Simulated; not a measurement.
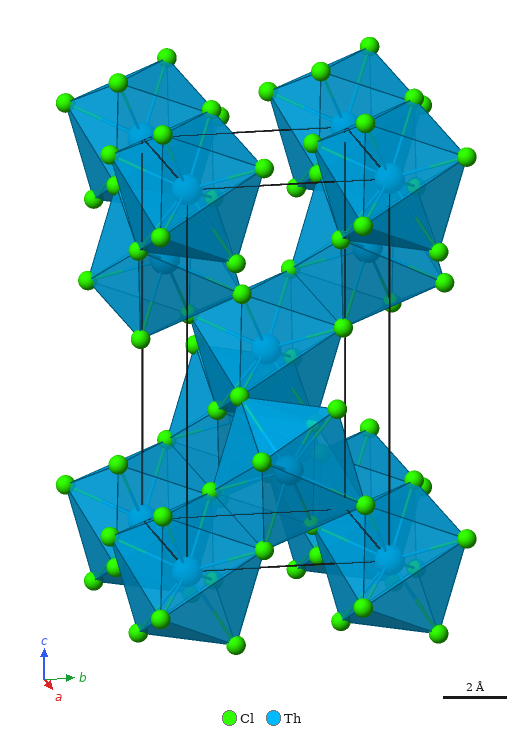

The crystal in a polyhedral representation, seen slightly off an axis. One conventional unit cell is outlined, and atoms on its boundary appear in each equivalent place. A few atoms beyond the faces are included.

The composition is ThCl4.

What is Th bonded to?

Each Th has eight Cl at about 2.8 Å.

What lies around Cl?

Two Th in a bent arrangement at about 2.8 Å.

Does the bonding give isolated units, chains, sheets or a framework?

The bonds build a three-dimensional framework.

The model was built from a structure listed in the Materials Project. It was relaxed with DFT PBEsol, scalar-relativistic, plane waves, PAW under a constraint or pressure on the cell, so some stress remains.

The PBEsol fixed-volume relaxation behind this (10 atoms in its input) took 8.9 s of wall time on 8 threads of Arm Neoverse V1. The host was shared, and the program was a development build.
